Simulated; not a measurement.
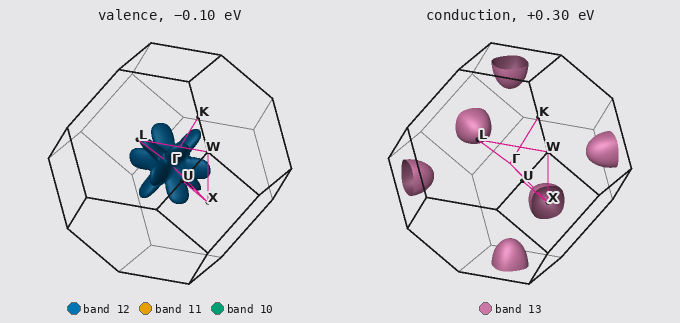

Li3Bi in space group Fm-3m: constant-energy surfaces at both band edges (energies from each edge).

All numbers here come from an electronic-structure code, DFT LDA, scalar-relativistic, plane waves, PAW; levels and slopes on a dense k mesh at the converged density. No spin polarisation. Mesh 30×30×30, interpolated with the band slopes. The geometry was not relaxed. The cell comes from a database of computed structures, not from a measurement.

Masses come from a second pass at points close to the extrema; at the energies drawn a band may no longer be parabolic.

> What kind of gap has this crystal, and what size does the calculation give?

The gap is indirect, 0.43 eV at this level of theory (semilocal functionals give gaps that are too small, and can reorder valleys that lie close).

> Give the valleys and their effective masses.

Valence band (extrema up to 0.10 eV from the edge): twelve equivalent maxima on the K–Γ line, principal masses 0.096, 0.33 and 3.07 mₑ. Band 12 forms the valence edge; band 11 begins 0.01 eV lower (at Γ) and band 10 begins 0.01 eV lower (at Γ). The surfaces also take in Γ, where this band lies 0.01 eV below its edge, so they needn't be separate pockets.
Conduction band (extrema up to 0.30 eV from the edge): three equivalent minima at X, principal masses 0.28, 0.28 and 0.73 mₑ. Band 13 forms the conduction edge. Another band lies within 0.06 eV there, so the masses may hold only close to the extrema.

Where one band's surface lies inside another's, the outer one hides all or part of it.

Spin-orbit coupling, left out here, can change the gap, its kind, the place of the band edges and the masses, since the compound holds Bi.

Run time: the run behind this (4 atoms in its input) took 44 s on one thread of Arm Neoverse V1, with a peak memory of 0.69 GiB. Command: `dft run input.yaml --threads 1 --pin off --max-ram 3072MiB --backend cpu --events-out ev --progress --plain --runs-dir out`. The host was shared, so the time is rough. The program was a development build.
